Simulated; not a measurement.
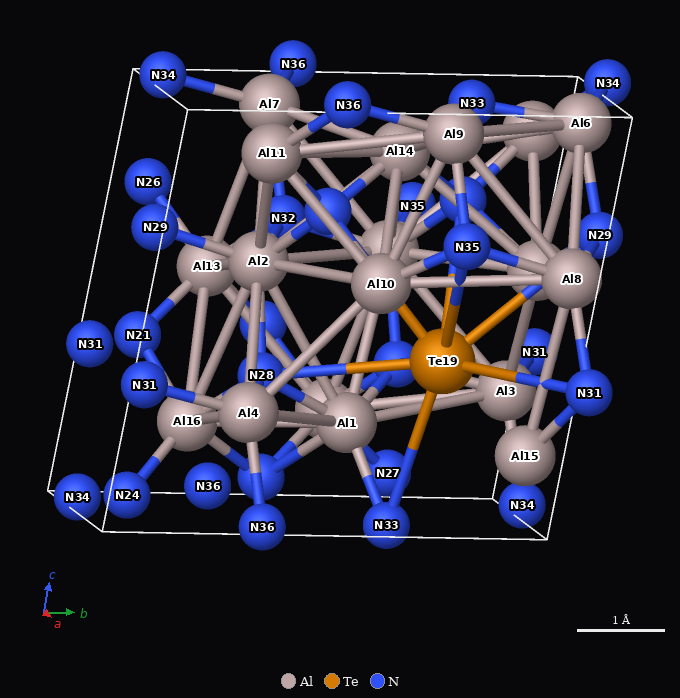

The structure (ball-and-stick view of the cell of the calculation, seen at an oblique angle; atoms are numbered from 1 in the order of the input).

**Single-point calculation of Al$_{18}$TeN$_{17}$ (charge +1)**

System: Al$_{18}$TeN$_{17}$ (defect cell, 36 atoms in the cell, total charge +1).
Method: DFT, PBE, plane waves, PAW, no spin polarisation.

The structure derives from a Materials Project entry. Some settings of this run were made unusual or wrong on purpose. Figures and captions count atoms from 1; the log counts them from 0 in places.

**The input**
```yaml
crystal:
  lattice:
    - [-3.28671384, -1.89758512, 3.51261355]
    - [3.28671384, -1.89758512, 3.51261355]
    - [0.0, 3.79517025, 3.51261355]
  atoms:
    - { symbol: Al, position: [0.559822963, 0.559822963, 0.2264896297] }
    - { symbol: Al, position: [0.6152402393, 0.2814554258, 0.6084713661] }
    - { symbol: Al, position: [0.2814554258, 0.9418046994, 0.281906906] }
    - { symbol: Al, position: [0.9418046994, 0.2814554258, 0.281906906] }
    - { symbol: Al, position: [0.2814554258, 0.6152402393, 0.6084713661] }
    - { symbol: Al, position: [0.6152402393, 0.9418046994, 0.9481220924] }
    - { symbol: Al, position: [0.2820174925, 0.2820174925, 0.9486841592] }
    - { symbol: Al, position: [0.9449700925, 0.9449700925, 0.6116367592] }
    - { symbol: Al, position: [0.9418046994, 0.6152402393, 0.9481220924] }
    - { symbol: Al, position: [0.9238825302, 0.5235697411, 0.5905491969] }
    - { symbol: Al, position: [0.8916351835, 0.2239144569, 0.8905811236] }
    - { symbol: Al, position: [0.5235697411, 0.9238825302, 0.5905491969] }
    - { symbol: Al, position: [0.2239144569, 0.2239144569, 0.5583018501] }
    - { symbol: Al, position: [0.5566330401, 0.5566330401, 0.8695285843] }
    - { symbol: Al, position: [0.9238825302, 0.9238825302, 0.1902364077] }
    - { symbol: Al, position: [0.5566330401, 0.2028619176, 0.2232997068] }
    - { symbol: Al, position: [0.2239144569, 0.8916351835, 0.8905811236] }
    - { symbol: Al, position: [0.2028619176, 0.5566330401, 0.2232997068] }
    - { symbol: Te, position: [0.7239553114, 0.7239553114, 0.390621978] }
    - { symbol: "N", position: [0.7430045881, 0.3966768815, 0.7417393378] }
    - { symbol: "N", position: [0.3966768815, 0.0750726712, 0.4096712547] }
    - { symbol: "N", position: [0.0750726712, 0.3966768815, 0.4096712547] }
    - { symbol: "N", position: [0.3966768815, 0.7430045881, 0.7417393378] }
    - { symbol: "N", position: [0.7430045881, 0.0750726712, 0.0633435482] }
    - { symbol: "N", position: [0.4136468296, 0.4136468296, 0.0803134963] }
    - { symbol: "N", position: [0.0742841328, 0.0742841328, 0.7409507995] }
    - { symbol: "N", position: [0.0750726712, 0.7430045881, 0.0633435482] }
    - { symbol: "N", position: [0.6789071132, 0.3302117803, 0.3455737798] }
    - { symbol: "N", position: [0.6844809427, 0.0242917761, 0.6909584428] }
    - { symbol: "N", position: [0.3302117803, 0.6789071132, 0.3455737798] }
    - { symbol: "N", position: [0.0242917761, 0.0242917761, 0.3511476094] }
    - { symbol: "N", position: [0.3535243428, 0.3535243428, 0.6863947505] }
    - { symbol: "N", position: [0.6789071132, 0.6789071132, -0.003121553] }
    - { symbol: "N", position: [0.3535243428, 0.0197280838, 0.0201910095] }
    - { symbol: "N", position: [0.0242917761, 0.6844809427, 0.6909584428] }
    - { symbol: "N", position: [0.0197280838, 0.3535243428, 0.0201910095] }
  host:
    lattice:
      - [3.1302036619, 0.0, 0.0]
      - [-1.5651018309, 2.7108358902, 0.0]
      - [0.0, 0.0, 5.0180193525]
    atoms:
      - { symbol: Al, position: [0.6666666667, 0.3333333333, 0.4992349453] }
      - { symbol: Al, position: [0.3333333333, 0.6666666667, 0.9992349453] }
      - { symbol: "N", position: [0.6666666667, 0.3333333333, 0.8807650547] }
      - { symbol: "N", position: [0.3333333333, 0.6666666667, 0.3807650547] }
total_charge: 1
basis:
  ecutwfc: 420
  xc_grid: 2
kpoints:
  mp_grid: { grid: [2, 2, 2], shift: [0.5, 0.5, 0.5] }
hamiltonian:
  xc: pbe
scf:
  occupations: { method: gaussian, width: 0.02 }
  max_iter: 50
output:
  forces: true
  eigenvalues: true
```

Machine: 8 threads of Arm Neoverse V2, 24 GiB of memory available, shared host.

Run as:
```bash
dft run input.yaml --threads 8 --pin off --max-ram 16384MiB --backend cpu --events-out ev --progress --plain --runs-dir out
```

**What the program printed**
```
Engine: dft, aarch64-unknown-linux-gnu
Pseudopotentials: kind: paw
Pseudopotential: Al, paw, valence charge 3, recommended cutoff 420 eV (normal), Al.paw
Pseudopotential: Te, paw, valence charge 16, recommended cutoff 420 eV (normal), Te.paw
Pseudopotential: N, paw, valence charge 5, recommended cutoff 420 eV (normal), N.paw
Functional definition: PBE
  parameter kappa = 0.804
  parameter beta = 0.06672455060314922
  exchange = pbe_x(kappa = kappa, mu = beta*pi^2/3)
  correlation = pbe_c(beta = beta)
Crystal: 36 atoms, lattice volume = 131.445 Å³
Basis set: ecut = 420 eV, 2555 PW (Γ), exchange–correlation on 72×72×72 points (8 copies of the dense FFT grid, shifted against one another)
Bands: 113, of which v1, the nominal top of the filled ones, is band 77 counted from 1 (76 counted from 0)
Symmetry: 6 space group operations
Space group: R3m (ITA 160), of the structure as read, at distance tolerance 5.1e-5 Å
k-points: 2 of 8 (time reversal used)
Non-local potential: Al, projectors of the file, l = 0: 2, l = 1: 2, l = 2: 1
Non-local potential: Te, projectors of the file, l = 0: 2, l = 1: 2, l = 2: 2, l = 3: 2
Non-local potential: N, projectors of the file, l = 0: 2, l = 1: 2, l = 2: 1
PAW form: soft (Blöchl's): semilocal exchange-correlation on the pseudo side does not see the compensation charge
PAW one-centre angular grid: Al, 110 points (default); XC on 64 Gauss nodes
PAW one-centre angular grid: Te, 590 points (default); XC on 64 Gauss nodes
PAW one-centre angular grid: N, 110 points (default); XC on 64 Gauss nodes
Initial density: superposition of atomic densities (neutral atoms scaled as one to the charged cell's electrons: chi_scale 0, normalization atom), corrected by the library's trained network
Initial wavefunctions: pseudopotential atomic-orbital guess
Functional: x = pbe(κ = 0.804, μ = 0.2195149727645171), c = pbe(β = 0.06672455060314922)
SCF iter   1: F=—  HF=-22700.250907 eV  |F-HF|=—  |Δ(HF+E_count)|=         —  Δρ=1.77e-1  dr2=7.67e1  ethr=1.77e-3  ⟨swp⟩=19.5  Hψ=2537  notcnv=0  defer=26
preconditioner: auto → Resta (q_TF=auto, 2.801 Å⁻¹)  ε∞=4.5  [insulator: Δε(μ)=3.004 eV  Ē_g=20.680 eV  σ=0.020 eV  W_gap=1.00  n_scr=50 (ndim 8)  ℏωp=38.9 eV  f_vac=0.002  D(μ)=0.00/eV (n_scr^D=0)  ε∞_Penn≈4.5]
SCF iter   2: F=—  HF=-22681.211657 eV  |F-HF|=—  |Δ(HF+E_count)|=    1.90e1  Δρ=7.42e-2  dr2=1.18e1  ethr=1.77e-3  ⟨swp⟩=6.5  Hψ=627  notcnv=0  defer=60
SCF iter   3: F=—  HF=-22677.602695 eV  |F-HF|=—  |Δ(HF+E_count)|=    3.61e0  Δρ=1.99e-2  dr2=6.31e-1  ethr=1.77e-3  ⟨swp⟩=4.5  Hψ=481  notcnv=0  defer=60
SCF iter   4: F=—  HF=-22677.433323 eV  |F-HF|=—  |Δ(HF+E_count)|=   1.69e-1  Δρ=4.78e-3  dr2=1.32e-2  ethr=4.10e-4  ⟨swp⟩=3.0  Hψ=476  notcnv=0  defer=60
SCF iter   5: F=—  HF=-22677.431575 eV  |F-HF|=—  |Δ(HF+E_count)|=   1.75e-3  Δρ=1.02e-3  dr2=8.63e-4  ethr=8.56e-6  ⟨swp⟩=4.5  Hψ=511  notcnv=0  defer=12
automatic band count: iteration 5 solves 89 bands in place of 113: the levels show a gap, and the empty bands left out lie too high to hold charge; the band table lists the bands solved (type scf.n_extra_bands for more)
SCF iter   6: F=—  HF=-22677.431208 eV  |F-HF|=—  |Δ(HF+E_count)|=   3.67e-4  Δρ=1.97e-4  dr2=5.31e-5  ethr=5.61e-7  ⟨swp⟩=3.5  Hψ=465  notcnv=0  defer=12
SCF iter   7: F=—  HF=-22677.432033 eV  |F-HF|=—  |Δ(HF+E_count)|=   8.25e-4  Δρ=5.31e-5  dr2=2.49e-6  ethr=3.45e-8  ⟨swp⟩=3.0  Hψ=415  notcnv=0  defer=12
SCF iter   8: F=—  HF=-22677.432033 eV  |F-HF|=—  |Δ(HF+E_count)|=   1.80e-7  Δρ=1.41e-5  dr2=1.94e-7  ethr=1.62e-9  ⟨swp⟩=4.0  Hψ=521  notcnv=0  defer=12
SCF iter   9: F=-22677.432033 eV  HF=-22677.432033 eV  |F-HF|=2.51e-9  |Δ(HF+E_count)|=   4.67e-8  Δρ=2.51e-6  dr2=5.07e-9  ethr=6.49e-11  ⟨swp⟩=46.0  Hψ=1782  notcnv=0
SCF 1 converged in 9 iterations: F = -22677.432033 eV  dr2 = 5.07e-9
  greatest PAW one-centre occupation: 1.638 electrons in one spin orbital (limit 2), on the Al atom at site 0 (counted from 0), in its partial waves of l = 2
```

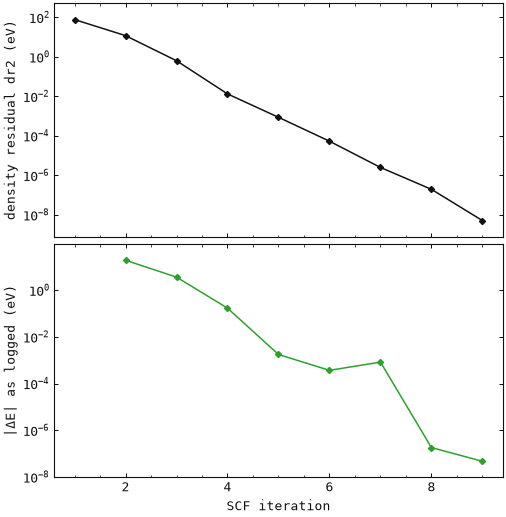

Convergence of the self-consistent field: density residual dr2 and size of the energy change against the SCF iteration. The residual falls at every step.

```
SCF converged after 9 iterations
Free energy (F): -22677.432033 eV
Harris-Foulkes:  -22677.432033 eV  (|F-HF|=2.51e-9)
Internal energy: -22677.432033 eV  (E = F + TS)
E sigma→0 (E₀):  -22677.432033 eV
Fermi energy:    32.646984 eV
--- Per-component energies (eV) ---
  E_band       = 2753.505952
  E_kinetic    = 4286.977045
  E_local      = -2263.589026  (includes V_loc(G=0)·N_el)
  E_nonlocal   = 1143.144566
  E_hartree    = 1463.311288
  E_xc         = -2196.110115
  E_vxc        = -2340.245680  (∫ρ·V_xc dr)
  E_paw        = -15491.891410  (= ΣΔE_a)
  E_vpaw       = -999.404336  (= ΣTr[D̂ρ^β])
  E_aug_tail   = 0.002066  (compensation charges beyond the density's cutoff)
  E_ewald      = -9619.276448
  E_smearing   = -0.000000  (= −TS)
  E_closure    = -0.000000  (closes the sum)
  E_deformation_potential = 51.772817  (in the stress; not in F)
  Σ components = -22677.432033   (vs F -22677.432033, Δ=0.00e0)
--- Forces (eV/Å), atoms counted from 1 ---
  atom   1  Al    -0.00000000    -0.00000000    -8.19682644
  atom   2  Al     3.49467479    -2.62289204    -1.04889493
  atom   3  Al    -4.01882853    -1.71503112    -1.04889493
  atom   4  Al     4.01882853    -1.71503112    -1.04889493
  atom   5  Al    -3.49467479    -2.62289204    -1.04889493
  atom   6  Al    -0.52415375     4.33792316    -1.04889494
  atom   7  Al    -0.00000000     0.00000000     3.18362239
  atom   8  Al     0.00000000    -0.00000000    -3.69300856
  atom   9  Al     0.52415375     4.33792316    -1.04889494
  atom  10  Al    -6.36595424     3.67538540     5.18733944
  atom  11  Al    -2.38015897    -1.37418542     4.59989736
  atom  12  Al     6.36595424     3.67538540     5.18733944
  atom  13  Al    -0.00000000     2.74837085     4.59989736
  atom  14  Al    -0.00000000     0.73513564   -11.42543675
  atom  15  Al    -0.00000000    -7.35077078     5.18733944
  atom  16  Al     0.63664614    -0.36756783   -11.42543675
  atom  17  Al     2.38015897    -1.37418542     4.59989736
  atom  18  Al    -0.63664614    -0.36756783   -11.42543675
  atom  19  Te     0.00000000    -0.00000000    -9.49160230
  atom  20  N      1.99936393     2.66930797    -3.94851600
  atom  21  N      1.31200655    -3.06615394    -3.94851600
  atom  22  N     -1.31200655    -3.06615394    -3.94851600
  atom  23  N     -1.99936393     2.66930797    -3.94851600
  atom  24  N      3.31137047     0.39684596    -3.94851600
  atom  25  N     -0.00000000     0.00000000     0.09310064
  atom  26  N      0.00000000     0.00000000     0.32101068
  atom  27  N     -3.31137047     0.39684596    -3.94851600
  atom  28  N     -4.43136136     2.55844768     6.99401205
  atom  29  N     -5.14390882    -2.96983714    10.11106424
  atom  30  N      4.43136136     2.55844768     6.99401205
  atom  31  N      0.00000000     5.93967429    10.11106423
  atom  32  N     -0.00000000    -0.06686193     0.45581808
  atom  33  N      0.00000000    -5.11689534     6.99401206
  atom  34  N     -0.05790413     0.03343096     0.45581808
  atom  35  N      5.14390882    -2.96983714    10.11106424
  atom  36  N      0.05790413     0.03343096     0.45581808
  max |Σ_I F_I| component: 8.59e-5 eV/Å
--- Band table (eV) ---
  k-point 0: bands = ["-9.1943", "-9.1943", "-9.1628", "-8.9301", "-8.9301", "4.1764", "7.3509", "7.3703", "7.3703", "8.7086", "8.8549", "8.8549", "9.2105", "10.2356", "10.2356", "10.2452", "12.5389", "12.5495", "12.5495", "12.5816", "12.9173", "12.9173", "14.6413", "16.5557", "16.5557", "17.2464", "17.2464", "17.3555", "17.6688", "18.2044", "18.2044", "18.7723", "19.1514", "19.1514", "19.5095", "19.5724", "19.5724", "19.7437", "19.8806", "19.8806", "20.0434", "20.0434", "20.3140", "21.2215", "21.9491", "21.9491", "22.6089", "23.3410", "23.3410", "24.0683", "24.1117", "24.4534", "24.4534", "24.6967", "24.6967", "24.7282", "25.0631", "25.1825", "25.1825", "25.5107", "25.5601", "25.5601", "25.6642", "25.6642", "25.8239", "25.8996", "26.0596", "26.0596", "26.2610", "26.2610", "26.4339", "26.4631", "26.4631", "26.6661", "30.4033", "31.6001", "31.6001", "34.0657", "34.0657", "35.4027", "35.4027", "35.7492", "36.5013", "36.5013", "37.6913", "38.0273", "38.0273", "38.7644", "39.3711"]
  k-point 1: bands = ["-9.1944", "-9.1943", "-9.1627", "-8.9301", "-8.9301", "4.5829", "6.2609", "7.0124", "7.0202", "7.8601", "9.7592", "9.7757", "10.7469", "10.9880", "11.0586", "11.1394", "11.3187", "11.5761", "12.0474", "12.0629", "12.5630", "13.1193", "14.2503", "15.9891", "16.2987", "16.8856", "17.1866", "17.2036", "17.4782", "17.6108", "17.7011", "17.9650", "18.4121", "18.9421", "18.9503", "19.3539", "20.6431", "20.7481", "21.1443", "21.2532", "21.3064", "21.4287", "21.7968", "22.2738", "22.3071", "22.5681", "22.6798", "22.9618", "23.1071", "23.4065", "23.4604", "23.8232", "23.8885", "24.1569", "24.2660", "24.4563", "24.4996", "24.8044", "24.9460", "24.9517", "25.2473", "25.2539", "25.4943", "25.6397", "25.6905", "25.9079", "25.9879", "26.0887", "26.3338", "26.3675", "26.5116", "26.5795", "26.7338", "27.0194", "30.3708", "31.2012", "31.4674", "33.6939", "33.9321", "34.8626", "36.1594", "36.5420", "37.5890", "37.6294", "38.1729", "38.3902", "38.7470", "38.8360", "38.9654"]
```

**Outcome**

- outcome: converged
- electrons treated: 154
- free energy: −22677.4320 eV
- Fermi energy: 32.647 eV
- gap on the k-point mesh: 2.09 eV
- largest force (length of the vector): 11.727 eV/Å
- wall time: 1.7 s (CPU time 11 s)
- peak memory: 0.46 GiB

**Diagnosis**

A setting was made wrong on purpose: a lattice far too small (`crystal.lattice`). The atoms are squeezed together and the pressure is enormous. The program still converged, but the numbers can't be taken as results for the intended system.
